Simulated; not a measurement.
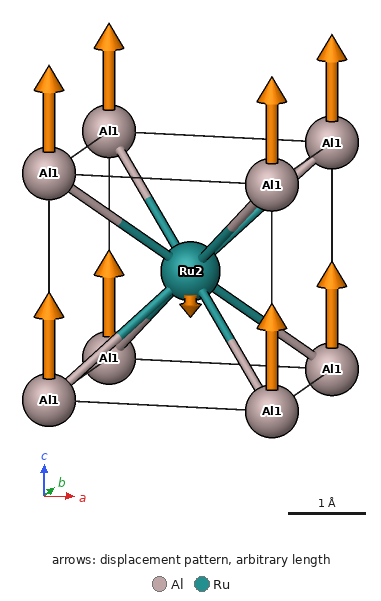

The lowest optical mode of crystalline AlRu, space group Pm-3m (No. 221), at the zone centre. The orange arrows give the relative displacements of the atoms. A ball-and-stick model of the cell of the calculation, seen slightly off an axis.

Level of theory: DFT PBE, scalar-relativistic, plane waves, PAW.

Input
```yaml
crystal:
  lattice:
    - [3.0060134802, 0.0, 0.0]
    - [0.0, 3.0060134802, 0.0]
    - [0.0, 0.0, 3.0060134802]
  atoms:
    - { symbol: Al, position: [0.0, 0.0, 0.0] }
    - { symbol: Ru, position: [0.5, 0.5, 0.5] }
basis:
  ecutwfc: 420
kpoints:
  mp_grid: { grid: [20, 20, 20] }
hamiltonian:
  xc: pbe
scf:
  occupations: { method: fermi_dirac, width: 0.15 }
output:
  eigenvalues: true
phonons:
  method: dfpt
  eigenvectors: true
```

Run as
```bash
dft run input.yaml --threads 1 --pin off --max-ram 2560MiB --backend cpu --events-out ev --progress --plain --runs-dir out
```

The frequencies depend somewhat on the k-mesh and the smearing.

Question: Is this crystal at a minimum with respect to the drawn distortion?

Answer: Yes: this softest mode has a real frequency, and so have all others here. That speaks for this wave vector alone: the rest of the zone isn't judged here. This is the T₁u mode (triply degenerate; one member of the set is drawn) at 306 cm⁻¹, the only optical level, infrared-active by symmetry. The Al sublattice moves against the Ru sublattice, along c; the kinetic energy is shared as Al 79 %, Ru 21 %. In this calculation the crystal has no gap, so free carriers would screen its infrared response.

The PBE phonon run behind this took 69 s of wall time on one thread of Intel Xeon Platinum 8259CL (Skylake/Cascade Lake), with a peak memory of 1.1 GiB. The host was shared, and the program was a development build.
